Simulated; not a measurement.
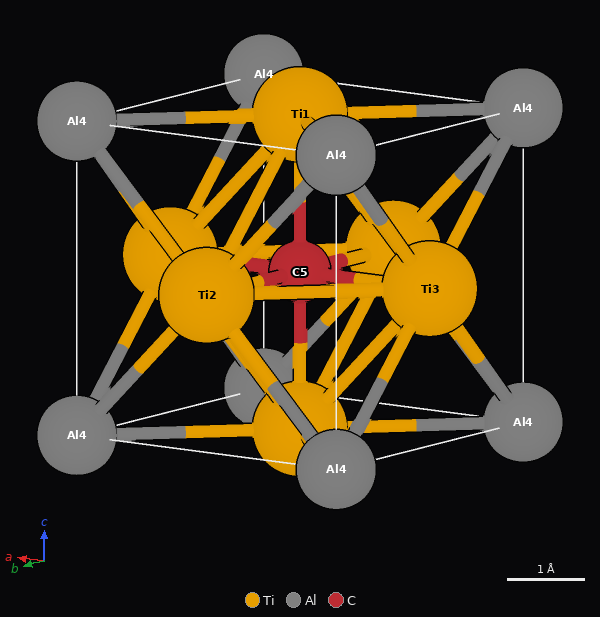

Reference structure: crystalline Ti3AlC (set up in Pm-3m). The picture is a ball-and-stick view of the cell of the calculation, seen from a free direction.

Level of theory: DFT PBE, scalar-relativistic, plane waves, PAW. (plane-wave cutoff 420 eV; k-point mesh 8 × 8 × 8; occupations gaussian; smearing width 0.1 eV; no spin polarisation)

Now this is done to it. Strain along c alone, −2.0 %, is applied. Symmetry leaves the atoms no freedom, so this is a single point.

**Predict the response.**

It costs 6.2 meV per atom. The pressure goes from 0.0 to 3.3 GPa. The principal stresses (compression positive) are 7.0 GPa along c and 1.5 GPa across it. All forces vanish by symmetry. Among the bonded contacts that change: C–Ti 2.089 → 2.048 to 2.089 Å, Al–Ti 2.955 → 2.926 to 2.955 Å, Ti–Ti 2.955 → 2.926 to 2.955 Å. The space group (tolerance 0.01 Å) goes from Pm-3m (No. 221) to P4/mmm (No. 123).

The changed structure in the same view:

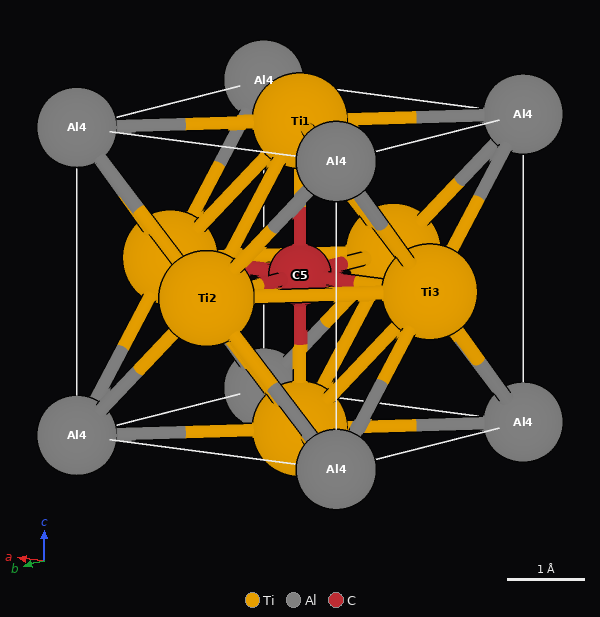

Cost: of two of the runs behind this (PBE single point; inputs of 5 atoms), the shorter needed 4.1 s of wall time and the longer 9.6 s, on one thread of Arm Neoverse V1 or Intel Xeon at 2.7 GHz. The hosts were shared, so the times are rough. The program was a development build.
